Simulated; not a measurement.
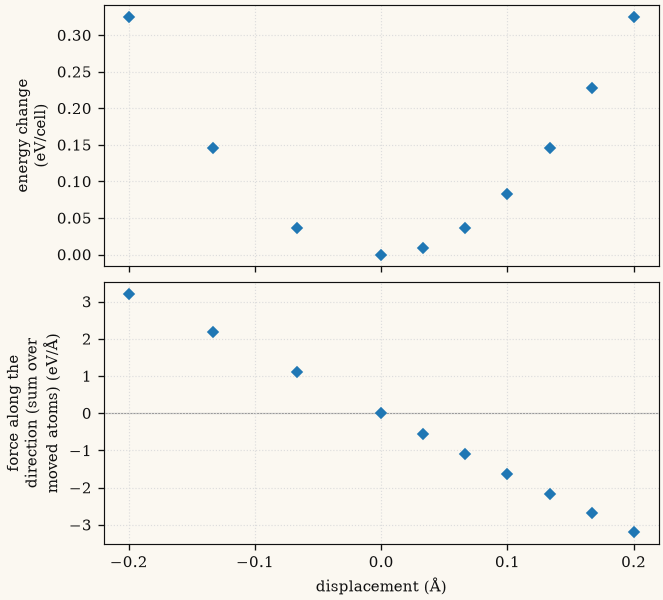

The figure shows the energy change and force along the direction (sum over moved atoms) against displacement for W, space group Im-3m (No. 229).

Starting cell:
```xyz
8
Lattice="-3.1946 -3.1946 3.1946 -3.1946 3.1946 -3.1946 3.1946 -3.1946 -3.1946" Properties=species:S:1:pos:R:3 pbc="T T T"
W    -1.5973   -1.5973   -1.5973
W     0.0000    0.0000   -3.1946
W     0.0000   -3.1946    0.0000
W     1.5973   -1.5973   -1.5973
W    -3.1946    0.0000    0.0000
W    -1.5973    1.5973   -1.5973
W    -1.5973   -1.5973    1.5973
W     0.0000    0.0000    0.0000
```

Method: one atom of a crystal moved along a line, all else fixed, by plane-wave density functional theory with PAW datasets, free energies less that of the undisturbed cell; scalar-relativistic. Level: PBE, no spin polarisation.

| setting | value |
| --- | --- |
| wave cutoff | 420 eV |
| k mesh | 10×10×10 |
| occupations | Gaussian |
| smearing width | 0.15 eV |
| k shift | (0, 0, 0) (mesh steps) |
| start | as given |
| moved atom | 1 |
| direction | (0.5774, 0.5774, −0.5774) (Cartesian unit vector) |

The points at displacement −0.1333, 0.0667 and 0.2 follow from computed ones by symmetry.

> Is the given structure stable along this path?

Yes: the energy rises on both sides of the starting structure, which is therefore a minimum along this path.

> How does the force along the direction (sum over moved atoms) vary with displacement?

It falls from 3.20 eV/Å at displacement −0.2000 Å to −3.20 eV/Å at 0.2000 Å, and changes sign near 0.000 Å.

> What does the calculation give for the harmonic force constant k (E = k x²/2 near the start)?

16.5 eV/Å².

Caveats: reference crystal is not relaxed.

Timing: 7 of the runs behind this (PBE single point; inputs of 8 atoms) took 19 to 64 s of wall time each (median 61 s), on 2 threads of Intel Xeon at 2.5 GHz (Skylake/Cascade Lake). Launch command: `dft run input.yaml --threads 2 --pin off --max-ram 5120MiB --backend cpu --events-out ev --progress --plain --runs-dir out`. The hosts were shared, and the program was a development build.
